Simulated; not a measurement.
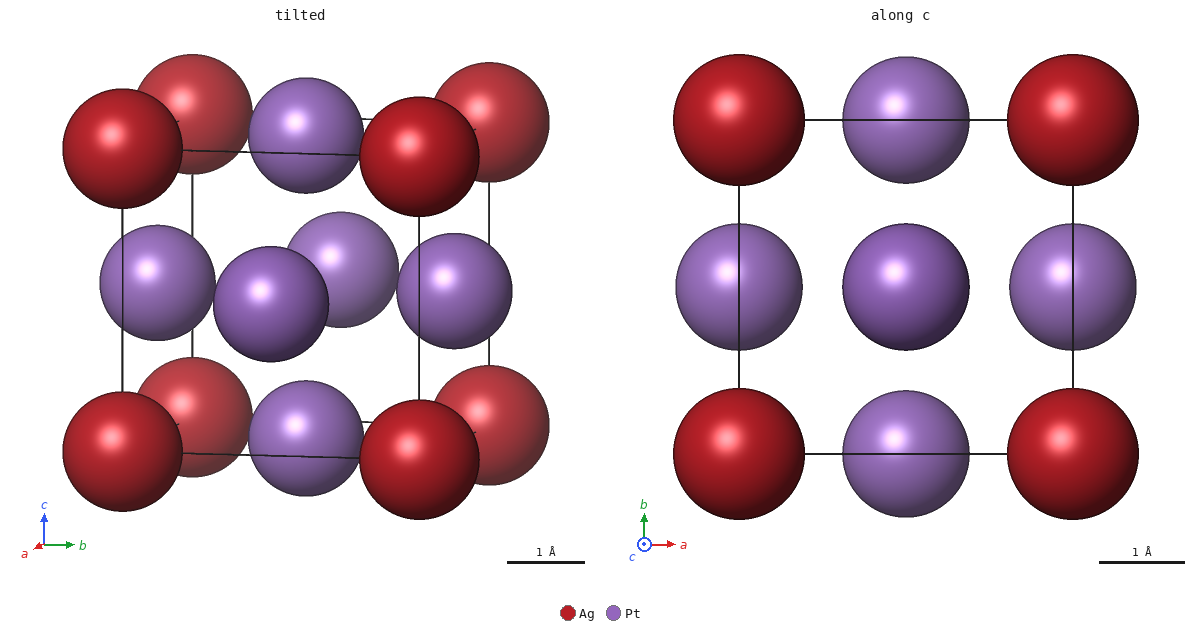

Structure drawing (spheres-only), viewed slightly off an axis and along the c axis. Lines trace the edges of the conventional unit cell.

Edges and angles: a = 3.969 Å, b = 3.969 Å, c = 3.969 Å, α = 90.00°, β = 90.00°, γ = 90.00°.

### What ratio of elements does the structure have?

AgPt₃. The cell holds 1 Ag, 3 Pt, counting shared atoms by their share.

### Space group?

Pm-3m (No. 221), with Ag on 1a and Pt on 3c.

### To which structure type does it belong?

Cu₃Au (L1₂) type.

The cell started as a structure as deposited in the Crystallography Open Database. Earlier steps of the study, as a rule a relaxation of our own, may have changed the cell and positions, so they can lie some per cent off the listed ones. A calculation with the program used it as input.

Timing: the r2SCAN single point behind this (4 atoms in its input) took 19 s on one thread of virtual AMD Turin (Zen 5), with a peak memory of 0.7 GiB. The host was shared with other jobs. The program was a development build.
